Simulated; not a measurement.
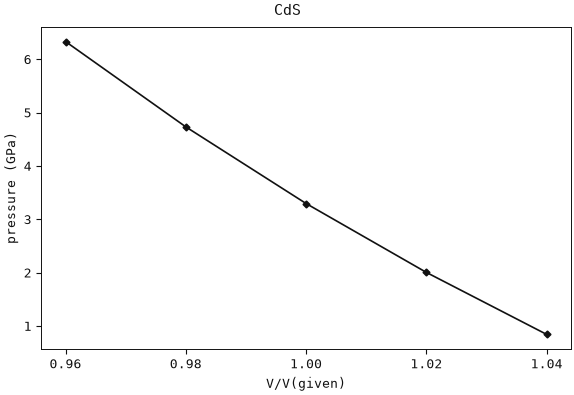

The figure shows the pressure against V/V(given) for CdS, space group F-43m (No. 216).

Cell as given: a = 4.115 Å, b = 4.115 Å, c = 4.115 Å, α = 60.00°, β = 60.00°, γ = 60.00°; 2 atoms.

How it was computed, with an electronic-structure code: periodic Kohn-Sham DFT of a crystal at fixed atoms, scaled to the stated factor times the given cell; pressure positive in compression. Level: PBE.

- method: frozen-core PAW
- relativity: scalar
- k mesh: 8×8×8
- occupations: Fermi–Dirac
- smearing width: 0.01 eV
- wave cutoff: 420 eV
- PAW set: soft_2

V(given) is 24.64 Å³/atom.

Question: How does the pressure vary with V/V(given)?

Answer: It falls from 6.333 GPa at V/V(given) 0.96 to 0.844 GPa at 1.04.

Note: the volumes run don't bracket the minimum of the energy, so any equilibrium value is extrapolated.

Timing: 5 timed runs behind this (inputs of 2 atoms) needed 2.5 to 18 s of wall time each (median 2.6 s), on one thread (processor not recorded). The program was a development build.
